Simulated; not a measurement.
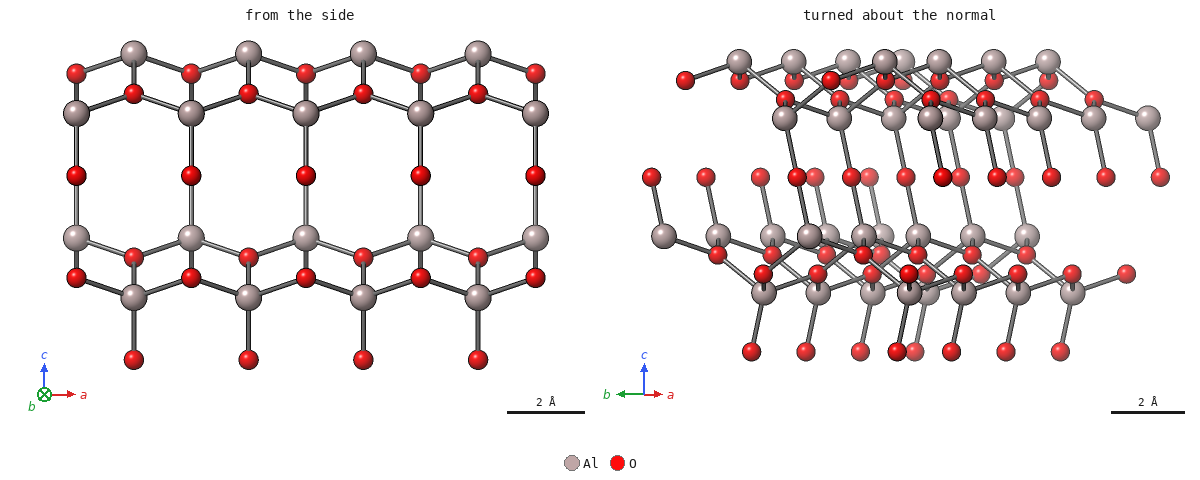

A ball-and-stick picture of a periodic slab, seen from the side and turned about the normal. The surface normal points up in side views; the vacuum is left out. 4×2 cells are drawn in the plane, with atoms at the edges repeated.

The cell holds 4 Al, 6 O.

> How far apart are the outermost atoms along the normal?

About 8 Å from the lowest to the highest atom.

> Describe the bonded network.

The contacts within bonding distance build Al2O3 layers parallel to the surface.

Origin of the cell: a structure listed in the Materials Project. The crystal was then opened or pressed together across a cut. It was run through an electronic-structure code as a DFT input.

At this level of theory the run's own cell isn't at rest (forces up to 1.2 eV/Å), so its distances can differ from those at equilibrium, the more so the softer the solid.

The r2SCAN single point behind this (10 atoms in its input) took 42 s of wall time on 2 threads of Arm Neoverse V2, with a peak memory of 0.78 GiB. The host was shared with other jobs. The program was a development build.
